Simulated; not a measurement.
# A series of single points on AlCu3

System: AlCu3 (4 atoms in the cell).
Method: DFT r2SCAN, scalar-relativistic, plane waves, PAW, no spin polarisation.

The 7 runs differ only in the geometry, by an even scaling of the cell at fixed fractional positions. The structure derives from a Materials Project entry.

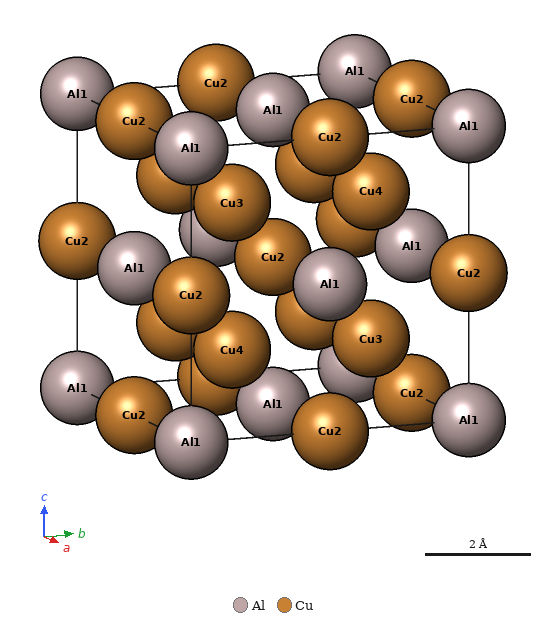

Figure 1. The structure of run 4 (spheres-only view of the cell 4 times as large as that of the calculation, set on its symmetry axes, seen slightly off an axis; atoms are numbered from 1 in the order of the input).

### Input of run 4
```yaml
crystal:
  lattice:
    - [0.0, 2.8614708145, 2.8614708145]
    - [2.8614708145, 0.0, 2.8614708145]
    - [2.8614708145, 2.8614708145, 0.0]
  atoms:
    - { symbol: Al, position: [0.0, 0.0, 0.0] }
    - { symbol: Cu, position: [0.5, 0.5, 0.5] }
    - { symbol: Cu, position: [0.25, 0.25, 0.25] }
    - { symbol: Cu, position: [0.75, 0.75, 0.75] }
basis:
  ecutwfc: 500
kpoints:
  mp_grid: { grid: [12, 12, 12] }
hamiltonian:
  xc: r2scan
scf:
  occupations: { method: gaussian, width: 0.1 }
output:
  forces: true
  stress: true
  eigenvalues: true
```

Command:
```bash
dft run input.yaml --threads 1 --pin off --max-ram 2560MiB --backend cpu --events-out ev --progress --plain --runs-dir out
```

Run 5 differs from it as follows:
```diff
-    - [0.0, 2.8614708145, 2.8614708145]
-    - [2.8614708145, 0.0, 2.8614708145]
-    - [2.8614708145, 2.8614708145, 0.0]
+    - [0.0, 2.9192938846, 2.9192938846]
+    - [2.9192938846, 0.0, 2.9192938846]
+    - [2.9192938846, 2.9192938846, 0.0]
```

### Results, with one run withheld

| run | volume per atom (Å³) | free energy per atom, from the lowest run given (meV) | pressure (GPa) |
| --- | --- | --- | --- |
| 1 | 10.628 | 99.01 | 26.05 |
| 2 | 10.990 | 49.72 | 17.78 |
| 3 | 11.353 | 17.63 | 10.81 |
| 4 | 11.715 | 0.00 | 4.94 |
| 5 | 12.440 | ? | ? |
| 6 | 12.802 | 12.87 | −7.66 |
| 7 | 13.285 | 41.92 | −11.47 |

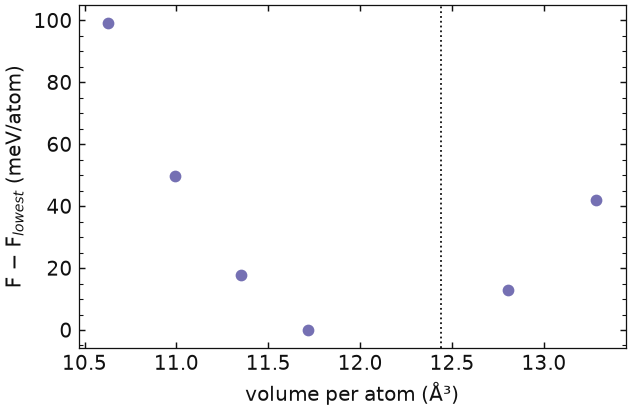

Figure 2. Free energy per atom of the runs given; the dotted line marks run 5.

Fit the runs given and predict run 5.

A cubic polynomial in V^(−2/3) (the Birch–Murnaghan form), fitted to the 6 runs given, misses them by at most 0.03 meV per atom. With x = V^(−2/3) − 0.19367 Å⁻², it reads F = −0.51978 + 2651.2 x + 3.6154e+05 x² + 6.6405e+05 x³ (meV per atom). At run 5 it gives −0.58 meV per atom, and the run itself gives −0.61. The slope of the fit gives a pressure −dF/dV of −4.15 GPa there, and the run prints −4.16 GPa. The fit has its minimum at 12.078 Å³ per atom, where V d²F/dV² gives 151 GPa: the bulk modulus at this level, since symmetry fixes the shape and the positions.

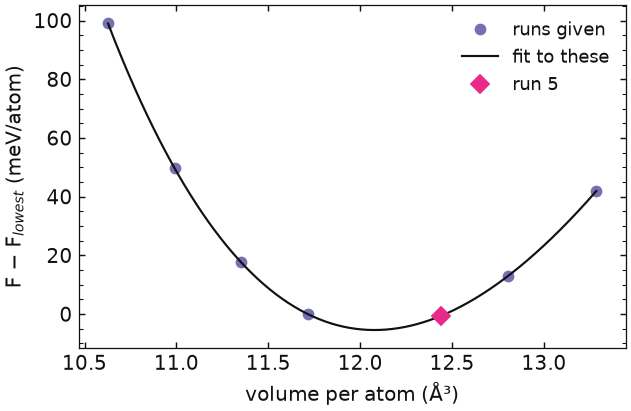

Figure 3. The fit and the withheld run.

### Output, shortened to warnings, some set-up lines, iterations and results (run 5)
```
Basis set: ecut = 500 eV, 1243 PW (Γ), exchange–correlation on 128×128×128 points (64 copies of the dense FFT grid, shifted against one another)
Symmetry: 48 space group operations
k-points: 72 of 1728
Initial density: superposition of atomic densities (neutral atoms: chi_scale 0, normalization atom), corrected by the library's trained network
[...]
SCF iter   1: F=—  HF=-20434.908426 eV  |F-HF|=—  |Δ(HF+E_count)|=         —  Δρ=3.79e-2  dr2=4.37e-1  dr2_τ=7.07e-3  ethr=1.77e-3  ⟨swp⟩=5.2  Hψ=8937  notcnv=0  defer=5
SCF iter   2: F=—  HF=-20435.020835 eV  |F-HF|=—  |Δ(HF+E_count)|=   1.12e-1  Δρ=4.91e-2  dr2=7.46e-1  dr2_τ=4.38e-3  ethr=7.29e-4  ⟨swp⟩=2.5  Hψ=5063  notcnv=0  defer=102
SCF iter   3: F=—  HF=-20434.848215 eV  |F-HF|=—  |Δ(HF+E_count)|=   1.73e-1  Δρ=8.49e-3  dr2=2.18e-2  dr2_τ=3.85e-4  ethr=7.29e-4  ⟨swp⟩=2.0  Hψ=4338  notcnv=0  defer=104
SCF iter   4: F=—  HF=-20434.848909 eV  |F-HF|=—  |Δ(HF+E_count)|=   6.94e-4  Δρ=1.22e-2  dr2=5.23e-2  dr2_τ=1.65e-4  ethr=3.64e-5  ⟨swp⟩=2.1  Hψ=5014  notcnv=0  defer=102
SCF iter   5: F=—  HF=-20434.840886 eV  |F-HF|=—  |Δ(HF+E_count)|=   8.02e-3  Δρ=1.43e-3  dr2=9.71e-4  dr2_τ=5.74e-6  ethr=3.64e-5  ⟨swp⟩=2.0  Hψ=3920  notcnv=0  defer=102
SCF iter   6: F=—  HF=-20434.840709 eV  |F-HF|=—  |Δ(HF+E_count)|=   1.77e-4  Δρ=1.81e-4  dr2=1.05e-5  dr2_τ=3.37e-7  ethr=1.62e-6  ⟨swp⟩=1.3  Hψ=3334  notcnv=0  defer=102
SCF iter   7: F=—  HF=-20434.840703 eV  |F-HF|=—  |Δ(HF+E_count)|=   5.91e-6  Δρ=3.34e-5  dr2=3.98e-7  dr2_τ=1.03e-8  ethr=1.75e-8  ⟨swp⟩=2.0  Hψ=3773  notcnv=0  defer=102
SCF iter   8: F=-20434.840703 eV  HF=-20434.840703 eV  |F-HF|=2.26e-8  |Δ(HF+E_count)|=   2.18e-7  Δρ=8.49e-6  dr2=2.05e-8  dr2_τ=8.98e-11  ethr=1.67e-10  ⟨swp⟩=8.0  Hψ=11312 …
SCF 1 converged in 8 iterations: F = -20434.840703 eV  dr2 = 2.05e-8
SCF converged after 8 iterations
Free energy (F): -20434.840703 eV
Harris-Foulkes:  -20434.840703 eV  (|F-HF|=2.26e-8)
Internal energy: -20434.835870 eV  (E = F + TS)
E sigma→0 (E₀):  -20434.838286 eV
Entropy (-TS):   -0.004833 eV (-1.208 meV/atom)
Fermi energy:    14.609374 eV
--- Per-component energies (eV) ---
  E_band       = -1264.323223
  E_kinetic    = 922.583209
  E_local      = -14080.454581  (includes V_loc(G=0)·N_el)
  E_nonlocal   = 1193.381063
  E_hartree    = 6276.427516
  E_xc         = -288.912730
  E_vxc        = -407.044194  (∫ρ·V_xc dr)
  E_paw        = -5506.089201  (= ΣΔE_a)
  E_vpaw       = -1474.319383  (= ΣTr[D̂ρ^β])
  E_aug_tail   = 0.000452  (compensation charges beyond the density's cutoff)
  E_vtau       = 28.676872  (kinetic-family band-sum trace: ∫τ·v_τ [+ j·A + Jᵃ·Aᵃ] dr)
  E_ewald      = -8950.808166
  E_core_change = -0.963432  (= ΣΔE_core)
  E_smearing   = -0.004833  (= −TS)
  E_closure    = 0.000000  (closes the sum)
  Σ components = -20434.840703   (vs F -20434.840703, Δ=0.00e0)
--- Forces (eV/Å), atoms counted from 1 ---
  atom   1  Al    -0.00000000     0.00000000    -0.00000000
  atom   2  Cu     0.00000000    -0.00000000     0.00000000
  atom   3  Cu     0.00000000    -0.00000000    -0.00000000
  atom   4  Cu    -0.00000000    -0.00000000    -0.00000000
  max |Σ_I F_I| component: 2.08e-17 eV/Å
--- Stress (GPa, compression-positive) ---
       -4.157169       0.000000      -0.000000
        0.000000      -4.157169       0.000000
        0.000000      -0.000000      -4.157169
  P = ⅓ Tr σ = -4.1572 GPa (-41.572 kbar)
```

Timing: 7 timed runs behind this (r2SCAN single point; inputs of 4 atoms) took 12 to 22 s of wall time each (median 15 s), on one thread of Arm Neoverse V1 or Intel Xeon Platinum 8259CL (Skylake/Cascade Lake). The hosts were shared, and the program was a development build.
